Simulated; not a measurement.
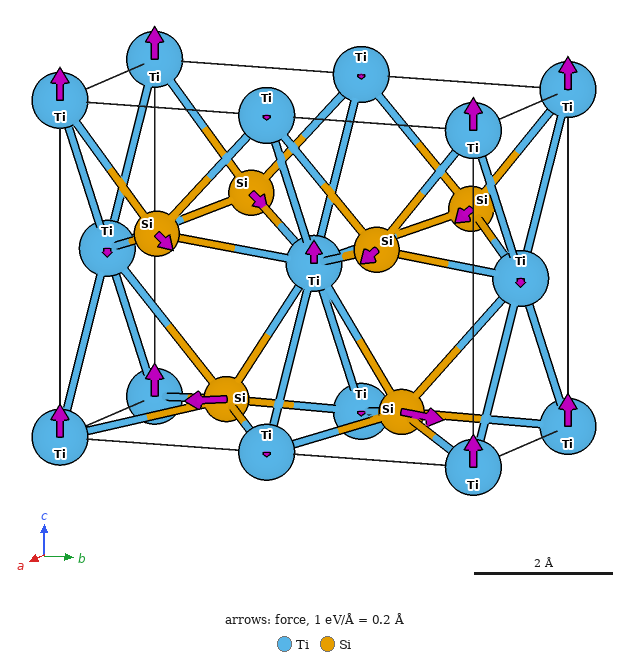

Starting geometry of solid TiSi (set up in Pmm2) with the computed forces as purple arrows. Style: ball-and-stick. Shown: the cell of the calculation, slightly off an axis.

Case: relaxed functional: PBEsol.

Method: DFT PBEsol, scalar-relativistic, plane waves, PAW.

Input
```yaml
crystal:
  lattice:
    - [3.618, 0.0, 0.0]
    - [0.0, 6.492, 0.0]
    - [0.0, 0.0, 4.973]
  atoms:
    - { symbol: Ti, position: [0.0, 0.5, 0.0] }
    - { symbol: Ti, position: [0.5, 0.5, 0.5] }
    - { symbol: Ti, position: [0.5, 0.0, 0.5] }
    - { symbol: Ti, position: [0.0, 0.0, 0.0] }
    - { symbol: Si, position: [0.0, 0.766, 0.625] }
    - { symbol: Si, position: [0.0, 0.234, 0.625] }
    - { symbol: Si, position: [0.5, 0.288, 0.078] }
    - { symbol: Si, position: [0.5, 0.712, 0.078] }
basis:
  ecutwfc: 420
kpoints:
  mp_grid: { grid: [10, 6, 8] }
hamiltonian:
  xc: pbesol
scf:
  occupations: { method: gaussian, width: 0.1 }
output:
  forces: true
  stress: true
  eigenvalues: true
relax:
  adjacent_minimum: "off"
  f_tol: 0.01
  max_steps: 60
  cell: { stress_tol: 0.05 }
```

Run as
```bash
dft run input.yaml --threads 2 --pin off --max-ram 5120MiB --backend cpu --events-out ev --progress --plain --runs-dir out
```

### Is this structure relaxed? If not, where do the atoms go?

It isn't relaxed: the largest force vector, on Si atoms, is 3.41 eV/Å. The final displacements follow the starting forces only in part (cosine between the two patterns 0.78). The largest moves relative to the cell, 0.33 Å, are those of Si5 and Si6. Si6 goes roughly along [0 1 −3]. By element the largest moves are Si 0.33 Å, Ti 0.21 Å. Cell: a 3.618 → 3.621 Å (+0.1 %), b 6.492 → 7.591 Å (+16.9 %), c 4.973 → 4.107 Å (−17.4 %). Volume −3.4 %. Among the contacts that change: Si7–Si8 2.753 → 3.795 Å, Ti1–Si5 3.556 → 2.796 Å, Si5–Si6 3.038 → 3.795 Å, Ti4–Si5 3.460 → 2.796 Å. Among the angles between lasting bonds that change: Ti2–Si6–Ti3 151.1° → 180.0°, Ti3–Si6–Ti4 78.7° → 60.6°, Ti1–Si6–Ti2 73.8° → 60.6°. The space group (tolerance 0.01 Å) goes from Pmm2 (No. 25) to Cmmm (No. 65). Over 9 accepted moves (11 points after the start) the energy falls by 3.378 eV per cell of the calculation. The largest force component goes from 3.4 to under 0.0001 eV/Å. The pressure goes from 13.04 to 0.00 GPa. At 2 points the geometry stayed and the basis and grid were re-selected for the new cell (energy shift of 28.2 meV per cell of the calculation at most each time). Cost: 6.8 min on 2 threads of Intel(R) Xeon(R) Processor @ 2.70GHz, with other jobs on the host, peak memory 0.72 GiB.
